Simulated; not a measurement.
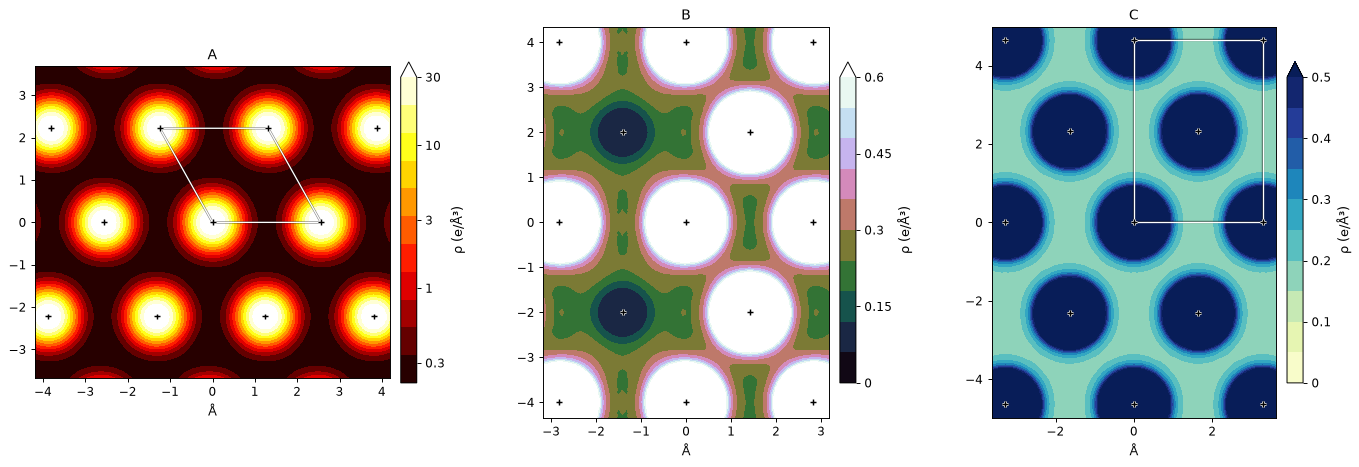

The valence pseudo-density of 3 systems, each on a plane through atoms (crosses mark nuclei in the plane).

Computed with Kohn-Sham DFT of a periodic cell, PBEsol, built-in PAW.

System 1: Cu, the (11̄0) plane of the conventional cell. Space group P-1; changed on purpose from its base cell (cell strained at random at fixed volume); computed pressure about −7 GPa in this cell.

```
Cu
1.0
    -1.79533   -1.78360   -0.00357
    -0.00858    1.79575    1.80169
    -0.02762    1.80765   -1.81359
Cu
1
Direct
  0.50000 0.00000 0.00000
```

System 2: AlCu3, the (110) plane of the conventional cell. Space group Fm-3m; a cell that goes back to a database of computed crystals (as listed there, or changed since), not necessarily the ambient phase; computed pressure about 10 GPa in this cell.

System 3: Ti, the (110) plane of the conventional cell. Space group Im-3m; computed pressure about −7 GPa in this cell.

```xyz
2
Lattice="3.2820 0.0000 0.0000 0.0000 3.2820 0.0000 0.0000 0.0000 3.2820" Properties=species:S:1:pos:R:3 pbc="T T T"
Ti    0.0000    0.0000    0.0000
Ti    1.6410    1.6410    1.6410
```

### Which map belongs to which system?

Panel A is system 1, Cu: the plane holds Cu. Cu–Cu (2.55 Å): the density is about 0.27 e/Å³ at the midpoint. Panel B is system 2, AlCu3: the plane holds Cu and Al. Cu–Cu (2.45 Å): the density is about 0.33 e/Å³ at the midpoint. Panel C is system 3, Ti: the plane holds Ti. Ti–Ti (2.84 Å): ρ is about 0.18 e/Å³ halfway.

Timing: 3 timed runs behind this (PBEsol single point) took 2.1 to 18 s of wall time each, on one thread of Intel Xeon at 2.3 GHz. Launch command: `dft run input.yaml --threads 1 --pin off --max-ram 3584MiB --backend cpu --events-out ev --progress --plain --runs-dir out`. The hosts were shared with other jobs. The program was a development build.
